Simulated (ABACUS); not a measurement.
# MnO (P6_3mc) in ABACUS: equation of state, part 2 of 2

ABACUS 3.10.1.

### Step 4. Equation of state, PBEsol, collinear spin, ferromagnetic start, 12.99 Å³/atom (volume scaled by 0.98)

File INPUT:

```
INPUT_PARAMETERS
suffix              MnO
calculation         scf
basis_type          pw
pseudo_dir          ./
symmetry            1
dft_functional      pbesol
ecutwfc             97
pseudo_rcut         7
nspin               2
nbands              30
ks_solver           dav
smearing_method     fd
smearing_sigma      0.00367493
scf_thr             1e-08
scf_nmax            100
mixing_type         broyden
mixing_beta         0.4
cal_force           1
cal_stress          1
kpar                4
```

File STRU:

```
ATOMIC_SPECIES
Mn 54.9380 Mn.upf
O 15.9990 O.upf

LATTICE_CONSTANT
1.8897261246

LATTICE_VECTORS
3.3490704591 0.0000000000 0.0000000000
-1.6745352295 2.9003800966 0.0000000000
0.0000000000 0.0000000000 5.3493546156

ATOMIC_POSITIONS
Direct

Mn
0.0
2
0.6666666667 0.3333333333 0.5109600000 1 1 1 mag 4
0.3333333333 0.6666666667 0.0109600000 1 1 1 mag 4

O
0.0
2
0.6666666667 0.3333333333 0.8754700000 1 1 1 mag 0
0.3333333333 0.6666666667 0.3754700000 1 1 1 mag 0
```

File KPT:

```
K_POINTS
0
Gamma
9 9 5 0 0 0
```

Command:

```bash
> OMP_NUM_THREADS=1 mpirun -np 4 abacus > log
```

Run time: 47 s. Hardware: 4 MPI ranks of Intel Xeon 6975P-C (Granite Rapids), shared host; peak memory 0.8 GiB.

The run converged. Its results:

```yaml
Free_energy: -6817.7989 eV
Pressure: 3.4 GPa
Largest_force: 0.657 eV/Å
Band_gap_on_the_k_mesh: none (metal or under the smearing width)
Net_moment: 9.99 μB per cell
Absolute_moment: 9.99 μB per cell
```

Caveat: semilocal functionals often make such compounds metallic where correlation or magnetic order opens a gap, which also shifts bond lengths; only a ferromagnetic start was run, and an antiferromagnetic order may lie lower in energy.

### Step 5. Equation of state, PBEsol, collinear spin, ferromagnetic start, 13.26 Å³/atom

INPUT is that of step 4.

Edit STRU of step 4 so:

```diff
@@ -8,5 +8,5 @@
 LATTICE_VECTORS
-3.3490704591 0.0000000000 0.0000000000
--1.6745352295 2.9003800966 0.0000000000
-0.0000000000 0.0000000000 5.3493546156
+3.3717000000 0.0000000000 0.0000000000
+-1.6858500000 2.9199778539 0.0000000000
+0.0000000000 0.0000000000 5.3855000000
```

KPT is that of step 4.

Command:

```bash
> OMP_NUM_THREADS=1 mpirun -np 4 abacus > log
```

Run time: 56 s. Hardware: 4 MPI ranks of Intel Xeon 6975P-C (Granite Rapids), shared host; peak memory 0.8 GiB.

It converged, with:

```yaml
Free_energy: -6817.8125 eV
Pressure: 0.7 GPa
Largest_force: 0.602 eV/Å
Band_gap_on_the_k_mesh: none (metal or under the smearing width)
Net_moment: 9.99 μB per cell
Absolute_moment: 9.99 μB per cell
```

Caveat: semilocal functionals often make such compounds metallic where correlation or magnetic order opens a gap, which also shifts bond lengths; only a ferromagnetic start was run, and an antiferromagnetic order may lie lower in energy.

### Step 6. Equation of state, PBEsol, collinear spin, ferromagnetic start, 13.52 Å³/atom (volume scaled by 1.02)

INPUT is that of step 5.

Edit STRU of step 5 so:

```diff
@@ -8,5 +8,5 @@
 LATTICE_VECTORS
-3.3717000000 0.0000000000 0.0000000000
--1.6858500000 2.9199778539 0.0000000000
-0.0000000000 0.0000000000 5.3855000000
+3.3940297898 0.0000000000 0.0000000000
+-1.6970148949 2.9393160191 0.0000000000
+0.0000000000 0.0000000000 5.4211666023
```

KPT is that of step 5.

Potentials or basis: PseudoDojo NC SR 0.4.1 PBEsol standard, plane waves.

Command:

```bash
> OMP_NUM_THREADS=1 mpirun -np 4 abacus > log
```

Wall time 52 s (4 MPI ranks of Intel Xeon 6975P-C (Granite Rapids), shared host); peak memory 0.84 GiB.

It converged, with:

| Item | Value |
| --- | --- |
| Free energy | -6817.8089 eV |
| Pressure | -1.8 GPa |
| Largest force | 0.553 eV/Å |
| Band gap on the k mesh | none (metal or under the smearing width) |
| Net moment | 10.00 μB per cell |
| Absolute moment | 10.00 μB per cell |

Caveat: semilocal functionals often make such compounds metallic where correlation or magnetic order opens a gap, which also shifts bond lengths; only a ferromagnetic start was run, and an antiferromagnetic order may lie lower in energy.

### Step 7. Equation of state, PBEsol, collinear spin, ferromagnetic start, 13.79 Å³/atom (volume scaled by 1.04)

INPUT is that of step 6.

Edit STRU of step 6 so:

```diff
@@ -8,5 +8,5 @@
 LATTICE_VECTORS
-3.3940297898 0.0000000000 0.0000000000
--1.6970148949 2.9393160191 0.0000000000
-0.0000000000 0.0000000000 5.4211666023
+3.4160695619 0.0000000000 0.0000000000
+-1.7080347809 2.9584030216 0.0000000000
+0.0000000000 0.0000000000 5.4563699693
```

KPT is that of step 6.

Command:

```bash
> OMP_NUM_THREADS=1 mpirun -np 4 abacus > log
```

Run time: 48 s. Hardware: 4 MPI ranks of Intel Xeon 6975P-C (Granite Rapids), shared host; peak memory 0.84 GiB.

It converged, with:

* Free energy: -6817.7897 eV
* Pressure: -4.0 GPa
* Largest force: 0.507 eV/Å
* Band gap on the k mesh: none (metal or under the smearing width)
* Net moment: 10.00 μB per cell
* Absolute moment: 10.00 μB per cell

Caveat: semilocal functionals often make such compounds metallic where correlation or magnetic order opens a gap, which also shifts bond lengths; only a ferromagnetic start was run, and an antiferromagnetic order may lie lower in energy.

### Step 8. Equation of state, PBEsol, collinear spin, ferromagnetic start, 14.05 Å³/atom (volume scaled by 1.06)

INPUT is that of step 7.

Edit STRU of step 7 so:

```diff
@@ -8,5 +8,5 @@
 LATTICE_VECTORS
-3.4160695619 0.0000000000 0.0000000000
--1.7080347809 2.9584030216 0.0000000000
-0.0000000000 0.0000000000 5.4563699693
+3.4378285534 0.0000000000 0.0000000000
+-1.7189142767 2.9772468610 0.0000000000
+0.0000000000 0.0000000000 5.4911248552
```

KPT is that of step 7.

Command:

```bash
> OMP_NUM_THREADS=1 mpirun -np 4 abacus > log
```

Wall time 48 s (4 MPI ranks of Intel Xeon 6975P-C (Granite Rapids), shared host); peak memory 0.88 GiB.

Results (log left out):

* Free energy: -6817.7566 eV
* Pressure: -6.0 GPa
* Largest force: 0.463 eV/Å
* Band gap on the k mesh: none (metal or under the smearing width)
* Net moment: 10.00 μB per cell
* Absolute moment: 10.00 μB per cell

Caveat: semilocal functionals often make such compounds metallic where correlation or magnetic order opens a gap, which also shifts bond lengths; only a ferromagnetic start was run, and an antiferromagnetic order may lie lower in energy.

### Step 9. Equation of state, PBEsol, collinear spin, ferromagnetic start

Potentials or basis: PseudoDojo NC SR 0.4.1 PBEsol standard, plane waves.

This step only gathers the single runs of the series.

Results:

- Equilibrium volume: 13.33 Å³/atom
- Bulk modulus at fixed shape and positions: 126 GPa
- Pressure derivative of the bulk modulus: 3.3 (rough: it moves with the points fitted)

Energy against volume, from the lowest point:
```csv
volume (Å³/atom),energy (meV/atom)
12.460,24.42
12.725,11.45
12.990,3.39
13.255,0.00
13.521,0.91
13.786,5.70
14.051,13.98
```

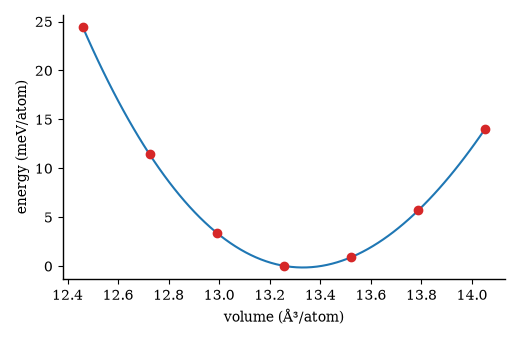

E(V) and its fit.

Caveat: the cell was scaled at fixed shape and fractional positions, which overstates the stiffness of a crystal with free parameters, most of all of layers and chains.
